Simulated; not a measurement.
**Sr3SbN: density, localisation and related maps**

Input file:

```
crystal:
  lattice:
    - [5.3746523137, 0.0, 0.0]
    - [0.0, 5.3746523137, 0.0]
    - [0.0, 0.0, 5.3746523137]
  atoms:
    - { symbol: Sr, position: [0.0, 0.5, 0.5] }
    - { symbol: Sr, position: [0.5, 0.5, 0.0] }
    - { symbol: Sr, position: [0.5, 0.0, 0.5] }
    - { symbol: Sb, position: [0.0, 0.0, 0.0] }
    - { symbol: "N", position: [0.5, 0.5, 0.5] }
basis:
  ecutwfc: 420
kpoints:
  mp_grid: { grid: [8, 8, 8] }
hamiltonian:
  xc: pbe
scf:
  occupations: { method: gaussian, width: 0.01 }
output:
  forces: true
  stress: true
  eigenvalues: true
  write_density: true
  write_potential: true
  elf: true
  volumetric_format: npy
```

Launched as:

```sh
dft run input.yaml --threads 1 --pin off --max-ram 2560MiB --backend cpu --events-out ev --progress --plain --runs-dir out
```

Below, planes, directions and counts refer to the conventional cell (a = 5.37 Å, b = 5.37 Å, c = 5.37 Å, α = 90.00°, β = 90.00°, γ = 90.00°).

Space group Pm-3m; a structure from a database of computed crystals, not necessarily the ambient phase; changed on purpose from its base cell (volume × 1.10); computed pressure about −4 GPa in this cell.

Level of theory: DFT PBE, scalar-relativistic, plane waves, PAW.

Core electrons are frozen (PAW), and the valence fields are smoothed inside the atomic spheres.

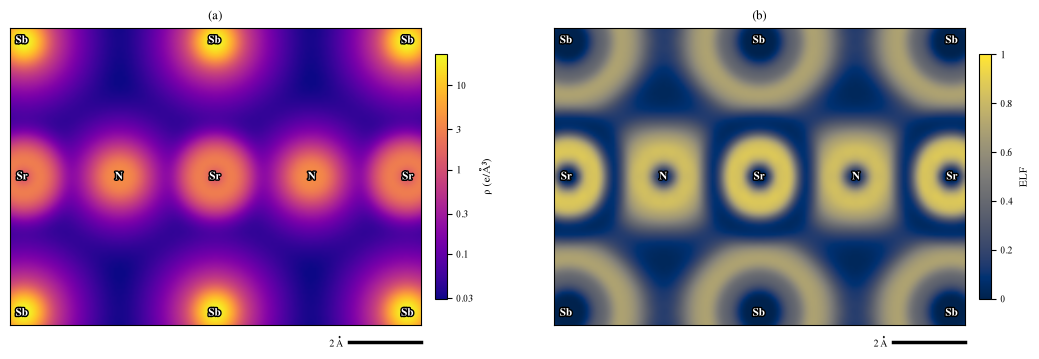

Figure 1. (a) valence electron density; (b) ELF on the (011̄) plane of the conventional cell.

### Read the bonding off the picture.

- The plane passes through Sr, Sb and N nuclei.
- Sr–N (2.69 Å): ρ at the midpoint is about 0.21 e/Å³; the ELF is about 0.10 at the midpoint (a largely ionic contact).
- Sr–Sb (3.80 Å): ρ is about 0.08 e/Å³ halfway, with its minimum of 0.07 e/Å³ about 1.7 Å from Sr; the ELF peaks at about 0.70 in the valence shell of Sb, 1.5 Å from its nucleus, and drops to about 0.05 between the two atoms.
- Between the atoms the lowest density in this plane is 0.03 e/Å³.
- The features right at Sr lie inside the PAW spheres, where the map follows smoothed inner orbitals and isn't to be read closely.

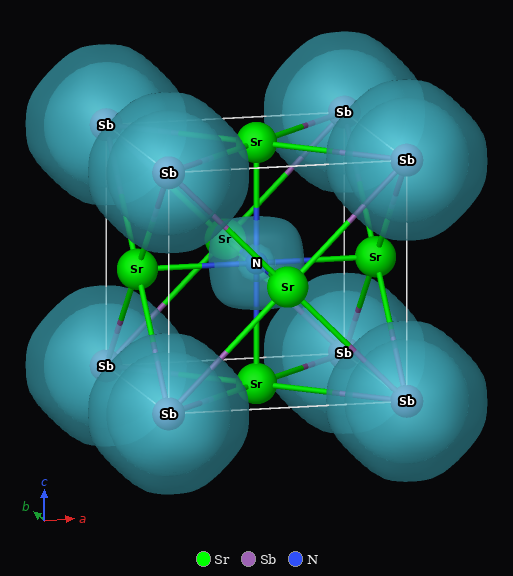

Figure 2. Isosurface of the ELF at 0.65 (cyan), seen slightly off an axis. Only the valence region is drawn (cores and ρ < 0.01 e/Å³ removed). Sticks mark near contacts.

### What do the ELF domains correspond to?

The ELF exceeds this value in one region wrapped around N (its valence shell) and one region wrapped around Sb (its valence shell), counted in one cell of 5 atoms. Any copies at cell faces, edges or corners count once.

### Does the calculation give a band gap?

It is gapped, with a Kohn–Sham gap of 0.45 eV on the k-point mesh (the band edges may lie off the mesh, which would make the gap smaller).

The PBE single point behind this (5 atoms in its input) took 10 s of wall time on one thread of Arm Neoverse V2. The host was shared with other jobs. The program was a development build.
